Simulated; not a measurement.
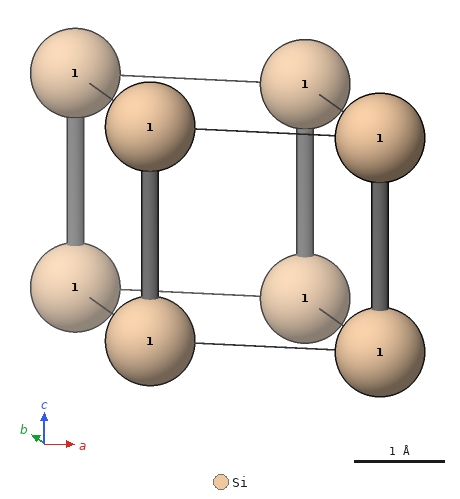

The starting point is a symmetric starting cell of Si. Style: ball-and-stick. Shown: the cell of the calculation, slightly off an axis.

Theory: DFT PBE, scalar-relativistic, plane waves, PAW. (plane-wave cutoff 420 eV; k-point mesh 15 × 15 × 14; occupations gaussian; smearing width 0.1 eV; no spin polarisation)

Now this is done to it. The cell is strained by 0.0 % along c and +3.0 % across it (volume +6.1 %), the atoms keeping their fractional coordinates. No relaxation follows. The starting cell wasn't computed here and needn't be at equilibrium, so the pressure needn't be due to the change alone.

Q: Predict the response.

A: The pressure is −2.8 GPa (not all of it need come from the change, since the unchanged cell can be under pressure at this level too). The principal stresses (compression positive) are 0.1 GPa along c and −4.2 GPa across it. All forces vanish by symmetry. The space group stays P6/mmm (No. 191).

The changed structure in the same view:

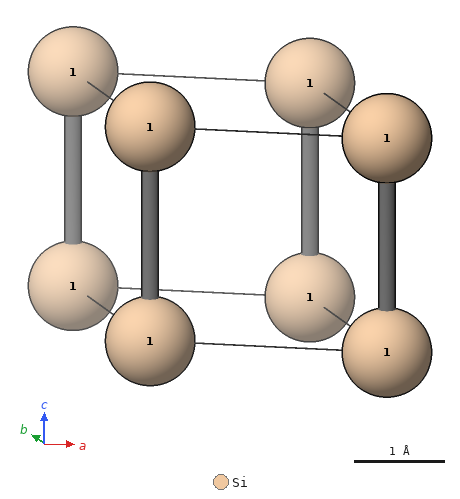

Run time: the PBE single point behind this took 0.8 s on one thread (processor not recorded). Launch command: `dft run input.yaml --threads 1 --pin off --max-ram 1331MiB --backend cpu --events-out ev --progress --plain --runs-dir out`. The program was a development build.
